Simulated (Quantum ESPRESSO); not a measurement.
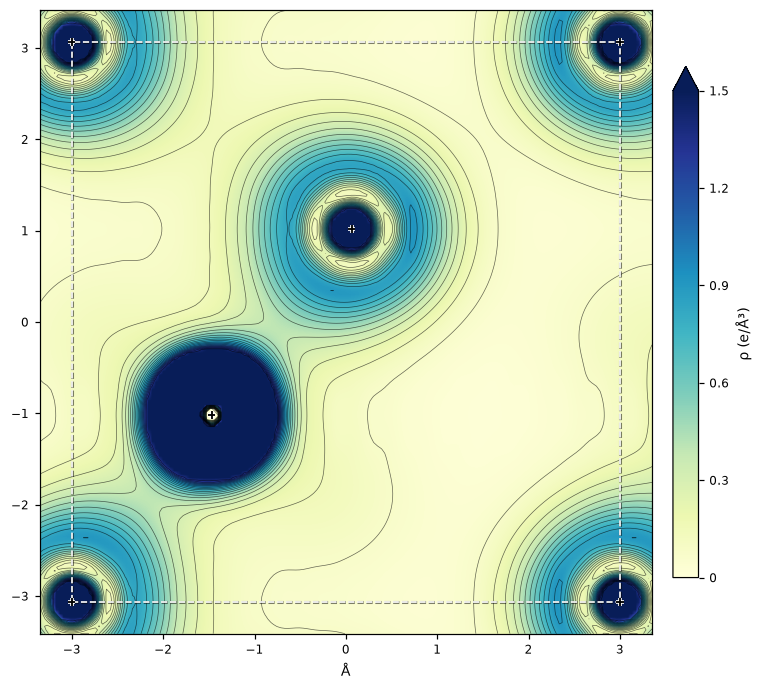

The valence charge density (pseudo) on a plane through atoms (crosses mark nuclei in the plane).

Computed with Kohn-Sham DFT of a periodic cell, PBEsol, GBRV 1.5 PBEsol in Quantum ESPRESSO.

Candidates:
A. TiSe2, a = 3.54 Å, b = 3.54 Å, c = 6.00 Å, α = 90.00°, β = 90.00°, γ = 120.00°. Space group P-3m1; computed pressure about −2 GPa in this cell.
B. NiTe2, a = 3.86 Å, b = 3.86 Å, c = 5.30 Å, α = 90.00°, β = 90.00°, γ = 120.00°. Space group P-3m1; computed pressure about −2 GPa in this cell; spin-polarised, but the moments vanished.
C. KI, a = 7.07 Å, b = 7.07 Å, c = 7.07 Å, α = 90.00°, β = 90.00°, γ = 90.00°. Space group Fm-3m.

Which candidate gave the map?

Answer. Candidate A: TiSe2 on the (110) plane of the conventional cell, which holds Se and Ti. Ti–Se (2.55 Å): ρ at the midpoint is about 0.42 e/Å³.

Timing: 3 timed runs behind this (PBEsol single point; inputs of 2 to 3 atoms) needed 23 s to 2.7 min of wall time each, on 2 MPI ranks of various Arm Neoverse and Intel Xeon processors. The hosts were shared with other jobs, which can slow a run. The version of Quantum ESPRESSO was 7.5.
